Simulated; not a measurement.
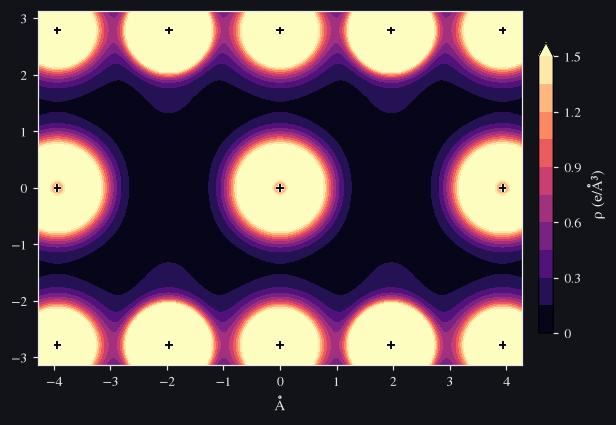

The valence electron density on a plane through atoms (crosses mark nuclei in the plane).

Theory: DFT PBE, scalar-relativistic, plane waves, PAW.

Candidates:
A. SrTiO3, a = 3.94 Å, b = 3.94 Å, c = 3.94 Å, α = 90.00°, β = 90.00°, γ = 90.00°. Space group Pm-3m; a cell that goes back to a database of computed crystals (as listed there, or changed since), not necessarily the ambient phase; computed without spin polarisation.
B. Zn18O19 (cell with a defect), a = 7.76 Å, b = 7.76 Å, c = 7.76 Å, α = 78.63°, β = 78.63°, γ = 78.63°. 
C. Zn18HO18 (cell charge +1, with a compensating background) (cell with a defect), a = 7.76 Å, b = 7.76 Å, c = 7.76 Å, α = 78.63°, β = 78.63°, γ = 78.63°. 

> Which system is this?

Candidate A: SrTiO3 on the (011̄) plane of the conventional cell, which holds Sr, Ti and O. Ti–O (1.97 Å): ρ is about 0.68 e/Å³ halfway. Sr–O (2.78 Å): ρ at the midpoint is about 0.14 e/Å³.

Wall time of the runs: PBE cell relaxation (5 atoms), 3 s; PBE relaxation (2 runs, 37 atoms), 3.9 to 4.4 min each. They ran on 8 threads of Arm Neoverse V1. Each time covers all that its run computed. The hosts were shared, so the times are rough. The program was a development build.
